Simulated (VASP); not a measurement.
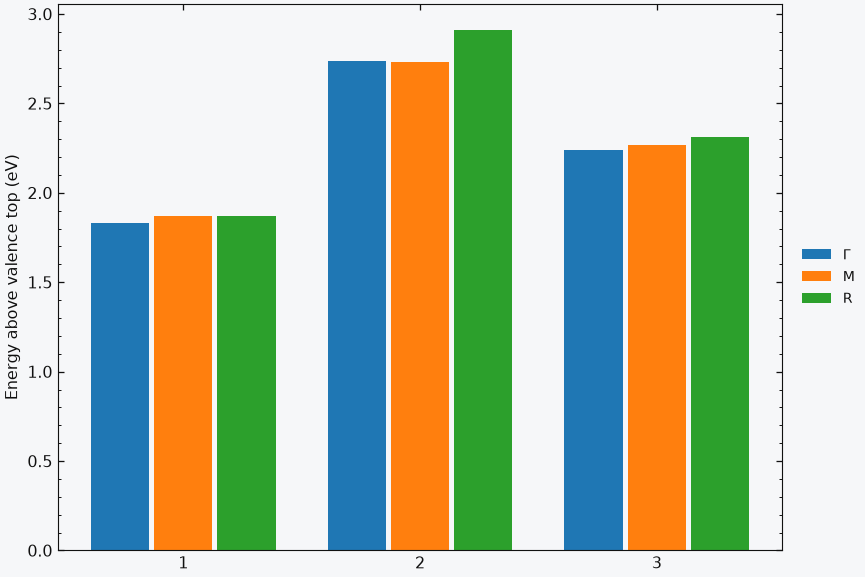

Lowest conduction level at each named k point, counted from the valence-band top at Γ, by several methods on one cell of rutile TiO$_{2}$, space group P4_2/mnm (No. 136), 6 atoms in the cell; a = 4.592 Å, c = 2.942 Å (tetragonal axes). All runs are without spin-orbit coupling and carry no moments.

Which column is which method? They are TB-mBJ, PBEsol and r2SCAN.

Answer. 1 is PBEsol; 2 is TB-mBJ; 3 is r2SCAN.

| method | program | Γ (eV) | M (eV) | R (eV) |
| --- | --- | --- | --- | --- |
| PBEsol | VASP | 1.83 | 1.87 | 1.87 |
| r2SCAN | VASP | 2.24 | 2.27 | 2.31 |
| TB-mBJ | VASP | 2.74 | 2.73 | 2.91 |

Does TB-mBJ shift these levels rigidly from PBEsol?

Answer. The shifts are +0.91 eV at Γ, +0.86 eV at M and +1.04 eV at R, and at points that aren't plotted +0.94 eV (X), +0.79 eV (Z) and +0.91 eV (A): over the named points that both runs hold, a spread of 0.25 eV on a mean of 0.91 eV, so one shift describes them only roughly.

Settings. PBEsol: VASP PAW PBE potentials, release 64 (Ti_sv, O), 6×6×10 k mesh, 520 eV cutoff, Gaussian smearing of 0.02 eV (VASP). r2SCAN: VASP PAW PBE potentials, release 64 (Ti_sv, O), 6×6×10 k mesh, 520 eV cutoff, Gaussian smearing of 0.02 eV (VASP). TB-mBJ: VASP PAW PBE potentials, release 64 (Ti_sv, O), 6×6×10 k mesh, 520 eV cutoff, Gaussian smearing of 0.02 eV (VASP 6.6.1).

The PAW data sets were made with another functional. The cell was derived from a database entry in an earlier step, so it needn't be the measured one. LDA, GGA and most meta-GGA functionals understate gaps. TB-mBJ: this is a model potential built to give gaps, with no total energy.

Wall time of the runs with 6 atoms in the input: PBEsol band structure, 2.8 min; TB-mBJ band structure, 9 min; r2SCAN band structure, 13 min. They ran on one MPI rank of AMD EPYC 9R45 (Zen 5). Launch command: `mpirun -np 1 vasp_std > vasp.out`. Each time covers all that its run computed. The hosts were shared with other jobs, which can slow a run.
